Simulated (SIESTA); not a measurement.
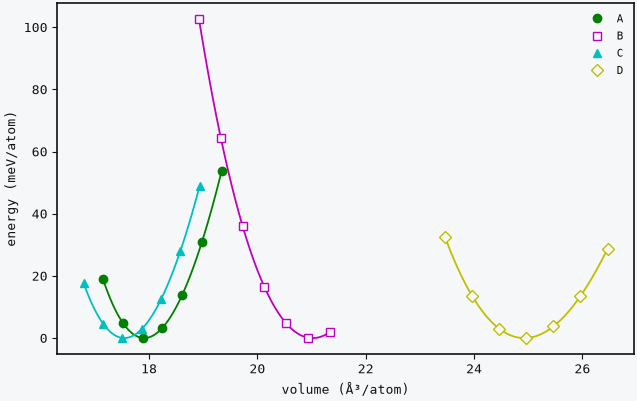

The plot gives the computed energy against volume, with one curve for each compound, for MoS₂, MoSe₂, Te₂Mo and WS₂ (all in space group P6_3/mmc (No. 194)). The labels are replaced by letters.

Computed with SIESTA 5.4.2: DFT in numerical atomic orbitals with pseudopotentials, no spin polarisation; energies at scaled volumes of the given cell, shape and fractions fixed, counted from the fit's minimum, third-order Birch-Murnaghan fit. Level: LDA.

occupations Fermi–Dirac; smearing width 0.05 eV; potentials PseudoDojo 0.4 standard, converted to PSML, two zetas on semicore shells.

Which letter stands for which compound?

A: WS2; B: MoSe2; C: MoS2; D: Te2Mo.

Caveats: mulliken charges of long orbitals; short basis over semicore shells (WS2); shape and atomic fractions are frozen while scaling, which makes layered, chain and framework solids too stiff.

Timing: 4 timed runs behind this (LDA equation of state; inputs of 6 atoms) needed 13 to 23 min of wall time each, on one thread of various AMD EPYC, Arm Neoverse and Intel Xeon processors. The hosts were shared, so the times are rough.
